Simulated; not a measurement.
The input:

```
crystal:
  lattice:
    - [3.0099273527, 0.0, 0.0]
    - [0.0, 3.0099273527, 0.0]
    - [0.0, 0.0, 3.0099273527]
  atoms:
    - { symbol: Ti, position: [0.5, 0.5, 0.5] }
    - { symbol: Ni, position: [0.0, 0.0, 0.0], spin: 0.05 }
basis:
  ecutwfc: 420
  ecutrho_ratio: 4
kpoints:
  mp_grid: { grid: [12, 12, 12] }
  band_path:
    path:
      - [[0.0, 0.0, 0.0], [0.0, 0.5, 0.0], [0.5, 0.5, 0.0], [0.0, 0.0, 0.0], [0.5, 0.5, 0.5], [0.0, 0.5, 0.0]]
      - [[0.5, 0.5, 0.5], [0.5, 0.5, 0.0]]
    npoints: 14
hamiltonian:
  xc: pbe
scf:
  occupations: { method: gaussian, width: 0.05 }
  lower_state_search: "off"
  n_extra_bands: 14
output:
  forces: true
  stress: true
  eigenvalues: true
  populations: true
  dos: { projected: true, de: 0.02, nscf_kmesh: { grid: [18, 18, 18] } }
  bader: true
  write_density: true
  write_potential: true
  elf: true
  volumetric_format: npy
magnetization:
  spin_polarized: true
checkpoint:
  read: start.run
  write: ck
  compress: false
  write_wavefunctions: false
  write_every: 100000
```

Launched with:
```bash
dft run input.yaml --threads 4 --pin off --max-ram 7168MiB --backend cpu --events-out ev --progress --plain --runs-dir out
```

What does the calculation give for the electronic structure? The path is Γ–X–M–Γ–R–X|R–M.

A metal: 2 spin-up and 2 spin-down bands cross the Fermi level along this path. Bands cross the Fermi level on every line of the path. At Γ the nearest levels lie 1.95 eV below and 0.40 eV above the Fermi level.

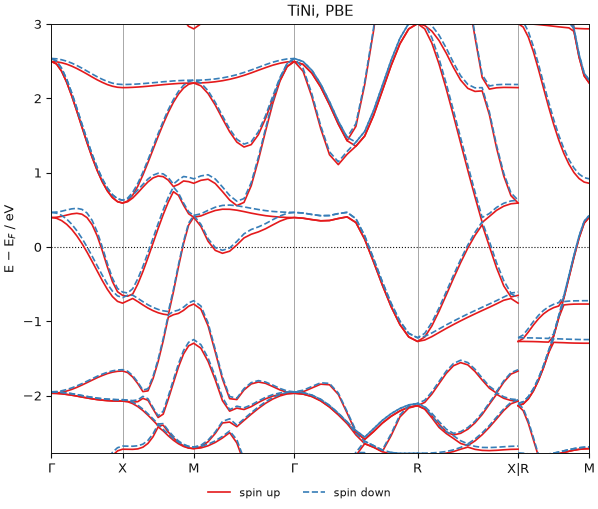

Band structure. Energies are counted from the Fermi level.

Timing: the run behind this (2 atoms in its input, 2 SCF iterations) took 9.8 s of wall time on 4 threads of Arm Neoverse V1, with a peak memory of 0.44 GiB. The host was shared, so the time is rough. The program was a development build.
